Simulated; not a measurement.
## Band-structure calculation of ZnCdTe2 (part 1 of 2)

- system: ZnCdTe2 (R3m, 4 atoms in the cell)
- method: DFT, HSE06, plane waves, PAW, no spin polarisation (unnamed code)

The structure derives from a Materials Project entry. The geometry comes from this level: r2SCAN (a point of a series of strains).

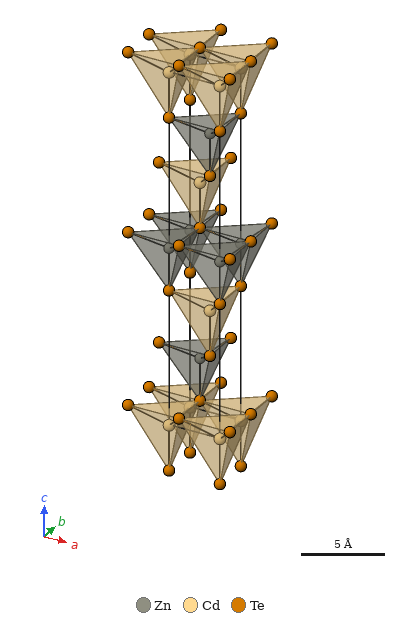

The input geometry (polyhedral view of the cell 3 times as large as that of the calculation, set on its symmetry axes, seen slightly off an axis; polyhedra are completed across the faces of the cell).

Input:
```yaml
crystal:
  lattice:
    - [2.2356543479, 1.2907556396, 7.356714075]
    - [-2.2356543479, 1.2907556396, 7.356714075]
    - [0.0, -2.5815112791, 7.356714075]
  atoms:
    - { symbol: Zn, position: [0.5004831014, 0.5004831014, 0.5004831014] }
    - { symbol: Cd, position: [0.9984406983, 0.9984406983, 0.9984406983] }
    - { symbol: Te, position: [0.8704252612, 0.8704252612, 0.8704252612] }
    - { symbol: Te, position: [0.3806509392, 0.3806509392, 0.3806509392] }
kpoints:
  mp_grid: { grid: [4, 4, 4] }
  band_path:
    path:
      - [0.0, 0.0, 0.0]
      - [-0.5, -0.5, -0.5]
      - [-0.5, -0.1871891092, -0.8128108908]
      - [-0.1871891092, 0.1871891092, -0.5]
      - [0.0, 0.0, -0.5]
      - [0.0, 0.3435945546, -0.3435945546]
      - [-0.3435945546, 0.0, -0.6564054454]
      - [-0.5, 0.0, -0.5]
    npoints: 1
hamiltonian:
  xc: hse06
scf:
  occupations: { method: fixed }
  n_extra_bands: 5
output:
  forces: true
  stress: true
  eigenvalues: true
  write_density: true
  write_potential: true
  elf: true
  volumetric_format: npy
```

Command:
```bash
dft run input.yaml --threads 4 --pin off --max-ram 4608MiB --backend cpu --events-out ev --progress --plain --runs-dir out
```

Log:
```
Warning: output.stress: scf.convergence.dr2_threshold = 1e-7 eV (the SCF's general default) is looser than the 4e-10 eV advised for a printed stress (1e-10 eV for each atom of the cell: 4). What an SCF threshold leaves in a stress goes as its square root, and in the free energy as the threshold itself, and one threshold admits the most on a small cell: of the crystals measured, under no hybrid functional and no lock of the moments, on runs that ended without the residual-converged pass, on stresses that held no estimate of that error, the worst erred by over 100 MPa in a component at 1e-7 eV an atom and by under 5 at 1e-10. Set scf.convergence.dr2_threshold to 4e-10 eV or tighter. The threshold is an SCF's pass mark: one that does not reach it within its budget of iterations ends unconverged, or closes short of it on a stop that the run arms, and scf.convergence.dr2_threshold's page says what that costs each kind of run
Warning: output.stress: scf.exx.energy_threshold = 1e-6 eV is looser than the 4e-8 eV advised for a stress under a hybrid functional (1e-8 eV for each atom of the cell: 4). Every SCF of the exchange loop can meet its threshold on dr2 while the loop round them stops early: no threshold on dr2 bounds what that leaves in the stress. Set scf.exx.energy_threshold to 4e-8 eV or tighter. The threshold is the loop's pass mark: a loop that does not reach it within its budget of cycles ends unconverged, and scf.exx.energy_threshold's page has the law
basis.fft_grid_basis auto: the FFT boxes are laid along the combinations [[1, -1, 0], [0, 1, 0], [0, -1, 1]] of the cell's own vectors, 4.471, 7.797 and 4.471 Å long. The dense box has 30×54×30 points. Along the cell's own vectors, as sized, it would have 54×54×54, 3.24 times as many. Of the 6 symmetry operations that the crystal satisfies within crystal.symmetry.tolerance (time reversal apart; of a slab, those that keep its plane) the dense box along the cell's own vectors carries 6, and the one as laid loses 4 of those. basis.fft_grid_basis: typed keeps the cell's own vectors: state it where this run's energies or levels are differenced outside the engine with another run's, or held beside a run that keeps those vectors. Those combinations have planes normal to reciprocal vector 3, as the cell's own vectors have. Each planar average written beside output.write_density, output.write_potential has a row for each plane of the box: 30. The volumetric files lie along those combinations, not along the cell's own vectors: a cube or XSF file states them, and fields.json those of NumPy files.
scf.n_extra_bands = 5 over 32 filled bands (N_el = 64.0): the run solves 37 bands
Engine: dft, aarch64-unknown-linux-gnu
Pseudopotentials: kind: paw
Pseudopotential: Zn, paw, valence charge 12, recommended cutoff 420 eV (normal), Zn.paw
Pseudopotential: Cd, paw, valence charge 20, recommended cutoff 420 eV (normal), Cd.paw
Pseudopotential: Te, paw, valence charge 16, recommended cutoff 420 eV (normal), Te.paw
Functional definition: HSE06
  parameter a = 0.25
  parameter omega = 0.11/bohr
  exchange = pbe_x - a*pbe_x_sr(omega) + a*exact_x_sr(omega)
  correlation = pbe_c
davidson cushion auto → on  (no smearing: the cushion is to keep the highest requested band from converging to the state above it; pin scf.eigensolver.cushion to override)
Crystal: 4 atoms, lattice volume = 127.375 Å³
Basis set: ecut = 420 eV, 2473 PW (Γ), FFT grids on a1−a2, a2, −a2+a3, exchange–correlation on 60×108×60 points (8 copies of the dense FFT grid, shifted against one another)
Bands: 37, of which v1, the nominal top of the filled ones, is band 32 counted from 1 (31 counted from 0)
Symmetry: 6 space group operations
Space group: R3m (ITA 160), of the structure as read, at distance tolerance 5.0e-5 Å
k-points: 13 of 64 (time reversal used)
Non-local potential: Zn, projectors of the file, l = 0: 2, l = 1: 2, l = 2: 3, l = 3: 1
Non-local potential: Cd, projectors of the file, l = 0: 3, l = 1: 2, l = 2: 2, l = 3: 1
Non-local potential: Te, projectors of the file, l = 0: 2, l = 1: 2, l = 2: 2, l = 3: 2
PAW form: soft (Blöchl's): semilocal exchange-correlation on the pseudo side does not see the compensation charge
PAW frozen core: Zn, regenerated for the run's functional, and the local potential with it (the file was generated under x = pbe(κ = 0.804, μ = 0.2195149727645171), c = pbe(β = 0.06672455060314922))
PAW frozen core: Cd, regenerated for the run's functional, and the local potential with it (the file was generated under x = pbe(κ = 0.804, μ = 0.2195149727645171), c = pbe(β = 0.06672455060314922))
PAW frozen core: Te, regenerated for the run's functional, and the local potential with it (the file was generated under x = pbe(κ = 0.804, μ = 0.2195149727645171), c = pbe(β = 0.06672455060314922))
PAW one-centre angular grid: Zn, 590 points (default); XC on 64 Gauss nodes
PAW one-centre angular grid: Cd, 590 points (default); XC on 64 Gauss nodes
PAW one-centre angular grid: Te, 590 points (default); XC on 64 Gauss nodes
Initial density: superposition of atomic densities (neutral atoms: chi_scale 0, normalization atom), corrected by the library's trained network
Initial wavefunctions: pseudopotential atomic-orbital guess
Functional: x = pbe(κ = 0.804, μ = 0.2195149727645171), c = pbe(β = 0.06672455060314922), warm-up for x = pbe(κ = 0.804, μ = 0.2195149727645171) + 0.25 (exact − pbe) at short range (hse, ω = 0.20786987370883472 Å⁻¹), c = pbe(β = 0.06672455060314922); HSE06 as pw.x's `hse` composes it (authors' and Libxc's form: `xc: wpbeh`)
SCF iter   1: F=—  HF=-25535.105250 eV  |F-HF|=—  |Δ(HF+E_count)|=         —  Δρ=1.43e-3  dr2=3.39e-3  ethr=1.77e-3  ⟨swp⟩=9.9  Hψ=2166  notcnv=0
preconditioner: auto → none  [insulator: Δε(μ)=0.703 eV  Ē_g=10.086 eV  n_scr=28 (ndim 8)  ℏωp=19.7 eV  f_vac=0.156]
SCF iter   2: F=—  HF=-25535.105596 eV  |F-HF|=—  |Δ(HF+E_count)|=   3.46e-4  Δρ=7.73e-4  dr2=7.67e-4  ethr=5.30e-6  ⟨swp⟩=5.1  Hψ=1740  notcnv=0  defer=1
iter 3 solved again at ethr=1.12e-7 eV; its pass at ethr=1.20e-6 eV (dr2=7.19e-5 eV) is discarded
SCF iter   3: F=—  HF=-25535.105410 eV  |F-HF|=—  |Δ(HF+E_count)|=   1.86e-4  Δρ=2.36e-4  dr2=7.29e-5  ethr=1.12e-7  ⟨swp⟩=2.0  Hψ=2394  notcnv=0
SCF iter   4: F=-25535.105481 eV  HF=-25535.105467 eV  |F-HF|=1.46e-5  |Δ(HF+E_count)|=   5.73e-5  Δρ=8.22e-5  dr2=1.02e-5  ethr=1.12e-7  ⟨swp⟩=3.5  Hψ=1284  notcnv=0
SCF 1 stopped early in 4 iterations: F = -25535.105481 eV  dr2 = 1.02e-5
  greatest PAW one-centre occupation: 1.000 electrons in one spin orbital (limit 2), on the Cd atom at site 1 (counted from 0), in its partial waves of l = 0
Initial density: handed on by an earlier stage of this run
Initial wavefunctions: those handed on with the density
Functional: x = pbe(κ = 0.804, μ = 0.2195149727645171) + 0.25 (exact − pbe) at short range (hse, ω = 0.20786987370883472 Å⁻¹), c = pbe(β = 0.06672455060314922); HSE06 as pw.x's `hse` composes it (authors' and Libxc's form: `xc: wpbeh`)
Exchange kernel: α = 0.2500, screened, ω = 0.2079 Å⁻¹, Wigner–Seitz truncation, v(0) = 1042.4258 eV·Å³, q-mesh 4×4×4, nearest image of the exchange supercell L = 17.89 Å, pair-density grid 27×50×27, without the augmentation charges, whose exchange is taken in its separable form by FFT convolution over the k-point mesh (the finest that the files' search goes to), smooth part of the exact exchange by density-matrix convolution
Frozen-core exchange: fock
SCF iter   1: F=—  HF=-25548.031305 eV  |F-HF|=—  |Δ(HF+E_count)|=         —  Δρ=1.28e-2  dr2=1.10e-1  ethr=1.59e-7  ⟨swp⟩=8.1  Hψ=2794  notcnv=0
preconditioner: auto → none  [insulator: Δε(μ)=1.568 eV  Ē_g=12.148 eV  n_scr=28 (ndim 8)  ℏωp=19.7 eV  f_vac=0.154]
SCF iter   2: F=—  HF=-25548.001538 eV  |F-HF|=—  |Δ(HF+E_count)|=   2.98e-2  Δρ=2.21e-3  dr2=9.56e-3  ethr=1.59e-7  ⟨swp⟩=6.1  Hψ=2283  notcnv=0
SCF iter   3: F=—  HF=-25548.014310 eV  |F-HF|=—  |Δ(HF+E_count)|=   1.28e-2  Δρ=3.07e-3  dr2=6.13e-3  ethr=1.59e-7  ⟨swp⟩=5.0  Hψ=2115  notcnv=0
SCF iter   4: F=—  HF=-25548.013592 eV  |F-HF|=—  |Δ(HF+E_count)|=   7.17e-4  Δρ=1.22e-3  dr2=8.96e-4  ethr=1.59e-7  ⟨swp⟩=4.0  Hψ=1807  notcnv=0
SCF iter   5: F=—  HF=-25548.014893 eV  |F-HF|=—  |Δ(HF+E_count)|=   1.30e-3  Δρ=6.38e-4  dr2=5.72e-4  ethr=1.59e-7  ⟨swp⟩=4.1  Hψ=1670  notcnv=0
SCF iter   6: F=—  HF=-25548.014767 eV  |F-HF|=—  |Δ(HF+E_count)|=   1.26e-4  Δρ=1.96e-4  dr2=2.55e-4  ethr=1.59e-7  ⟨swp⟩=4.0  Hψ=1689  notcnv=0
SCF iter   7: F=-25548.014700 eV  HF=-25548.014703 eV  |F-HF|=3.18e-6  |Δ(HF+E_count)|=   6.40e-5  Δρ=3.18e-5  dr2=5.00e-6  ethr=1.59e-7  ⟨swp⟩=4.0  Hψ=1265  notcnv=0
SCF 2 stopped early in 7 iterations: F = -25548.014700 eV  dr2 = 5.00e-6
  Residual-converged pass: ⟨swp⟩=4.6  Hψ=1709  notcnv=0  max |occ|·‖R‖ = 6.6e-6 eV (tolerance 6.7e-6 eV)  dr2=4.27e-6  dr2_onsite=1.02e-7  max |Δocc| = 0.0e0
hybrid outer 1: dexx = +2.222e-2 eV, tail = 1.72e-4 eV
Exchange kernel: α = 0.2500, screened, ω = 0.2079 Å⁻¹, Wigner–Seitz truncation, v(0) = 1042.4258 eV·Å³, q-mesh 4×4×4, nearest image of the exchange supercell L = 17.89 Å, pair-density grid 27×50×27, without the augmentation charges, whose exchange is taken in its separable form by FFT convolution over the k-point mesh (the finest that the files' search goes to), smooth part of the exact exchange by density-matrix convolution
Frozen-core exchange: fock
SCF iter   1: F=—  HF=-25548.014408 eV  |F-HF|=—  |Δ(HF+E_count)|=         —  Δρ=6.47e-5  dr2=4.20e-6  ethr=1.34e-6  ⟨swp⟩=2.8  Hψ=1090  notcnv=0
preconditioner: auto → none  [insulator: Δε(μ)=1.640 eV  Ē_g=11.991 eV  n_scr=28 (ndim 8)  ℏωp=19.7 eV  f_vac=0.154]
SCF iter   2: F=—  HF=-25548.014409 eV  |F-HF|=—  |Δ(HF+E_count)|=   1.70e-6  Δρ=2.79e-5  dr2=1.07e-6  ethr=6.06e-9  ⟨swp⟩=4.3  Hψ=1664  notcnv=0
SCF iter   3: F=—  HF=-25548.014409 eV  |F-HF|=—  |Δ(HF+E_count)|=   2.32e-7  Δρ=1.26e-5  dr2=8.89e-8  ethr=1.45e-9  ⟨swp⟩=3.0  Hψ=1143  notcnv=0
SCF iter   4: F=—  HF=-25548.014409 eV  |F-HF|=—  |Δ(HF+E_count)|=   1.15e-7  Δρ=4.34e-6  dr2=2.21e-8  ethr=1.24e-10  ⟨swp⟩=5.0  Hψ=1537  notcnv=0  defer=1
SCF iter   5: F=-25548.014409 eV  HF=-25548.014409 eV  |F-HF|=1.67e-10  |Δ(HF+E_count)|=   7.05e-9  Δρ=6.70e-7  dr2=5.15e-10  ethr=3.33e-11  ⟨swp⟩=3.5  Hψ=1343  notcnv=0
SCF 3 converged in 5 iterations: F = -25548.014409 eV  dr2 = 5.15e-10
  Residual-converged pass: ⟨swp⟩=3.5  Hψ=1399  notcnv=0  max |occ|·‖R‖ = 6.0e-7 eV (tolerance 6.3e-7 eV)  dr2=4.89e-10  dr2_onsite=2.77e-11  max |Δocc| = 0.0e0
  greatest PAW one-centre occupation: 1.000 electrons in one spin orbital (limit 2), on the Cd atom at site 1 (counted from 0), in its partial waves of l = 1
hybrid outer 2: dexx = +2.025e-6 eV, tail = 5.44e-8 eV, Δε = 3.16e-3 eV (about 9.00e-5 eV left of the loop's levels), ΔF = 9.52e-3 eV/Å (tail 1.28e-3)
Exchange kernel: α = 0.2500, screened, ω = 0.2079 Å⁻¹, Wigner–Seitz truncation, v(0) = 1042.4258 eV·Å³, q-mesh 4×4×4, nearest image of the exchange supercell L = 17.89 Å, pair-density grid 27×50×27, without the augmentation charges, whose exchange is taken in its separable form by FFT convolution over the k-point mesh (the finest that the files' search goes to), smooth part of the exact exchange by density-matrix convolution
Frozen-core exchange: fock
SCF iter   1: F=—  HF=-25548.014409 eV  |F-HF|=—  |Δ(HF+E_count)|=         —  Δρ=2.65e-6  dr2=5.46e-9  ethr=4.25e-10  ⟨swp⟩=4.4  Hψ=1147  notcnv=0
preconditioner: auto → none  [insulator: Δε(μ)=1.640 eV  Ē_g=11.991 eV  n_scr=28 (ndim 8)  ℏωp=19.7 eV  f_vac=0.155]
SCF iter   2: F=-25548.014409 eV  HF=-25548.014409 eV  |F-HF|=7.28e-11  |Δ(HF+E_count)|=   1.01e-9  Δρ=8.83e-7  dr2=4.67e-10  ethr=6.53e-12  ⟨swp⟩=4.0  Hψ=1433  notcnv=0
SCF 4 converged in 2 iterations: F = -25548.014409 eV  dr2 = 4.67e-10
  Residual-converged pass: ⟨swp⟩=3.0  Hψ=1128  notcnv=0  max |occ|·‖R‖ = 7.1e-7 eV (tolerance 8.2e-7 eV)  dr2=4.68e-10  dr2_onsite=1.53e-10  max |Δocc| = 0.0e0
```

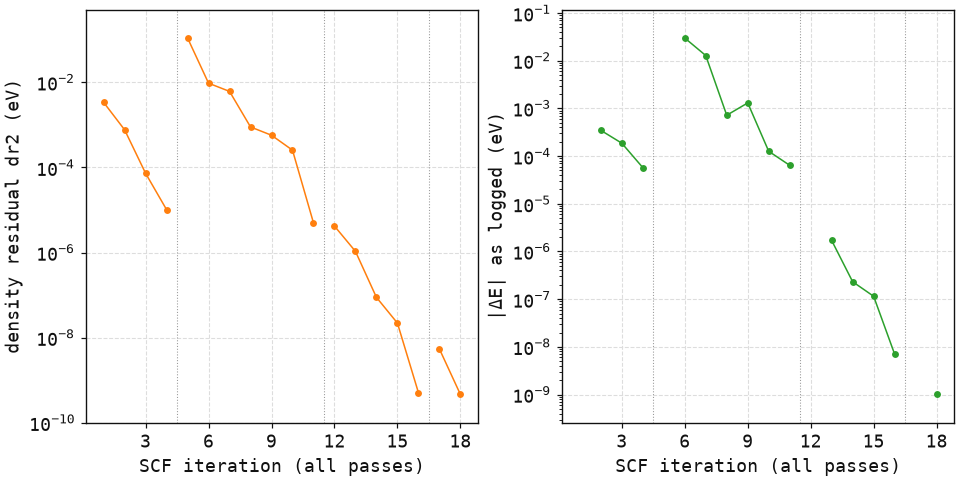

Convergence of the self-consistent field: density residual dr2 and size of the energy change against the SCF iteration. The run starts with a semilocal functional; after that each stretch between dotted lines is one SCF of the hybrid functional between two exact rebuilds of the exchange operator by the outer loop. Early passes are stopped at a loose threshold. The passes take 4, 7, 5 and 2 iterations.

```
hybrid outer 3: dexx = +9.039e-10 eV, tail = 1.26e-9 eV, Δε = 1.48e-4 eV (about 3.57e-5 eV left of the loop's levels), ΔF = 3.40e-4 eV/Å (tail 3.71e-4)
the search or the solves at the SCF's close seem to have found levels that the self-consistency loop had missed (the run counts 1). By its estimate they hold under 1e-12 electrons; where the run keeps them, the occupations were computed again with them
NSCF: frozen V_eff on 8 k-points
hybrid SCF converged: 3 outer / 14 inner (+4 warm-up), last move |dexx| = 9.04e-10 eV, tail = 1.26e-9 eV
Stability not checked: this state was not tested for a lower state beside it, because the functional holds exact exchange (a hybrid, or Hartree-Fock), whose exchange loop this test does not read (fock_operator; see scf.lower_state_search)
Free energy (F): -25548.014409 eV
Frozen-core exchange: fock
Harris-Foulkes:  -25548.014409 eV  (|F-HF|=7.28e-11)
Internal energy: -25548.014409 eV  (E = F + TS)
E sigma→0 (E₀):  -25548.014409 eV
Fermi energy:    6.559580 eV
```

Time and hardware: the HSE06 single point behind this (4 atoms in its input) took 2.1 min on 4 threads of Arm Neoverse V1, with a peak memory of 2.5 GiB. The host was shared, so the time is rough. The unnamed code was a development build.
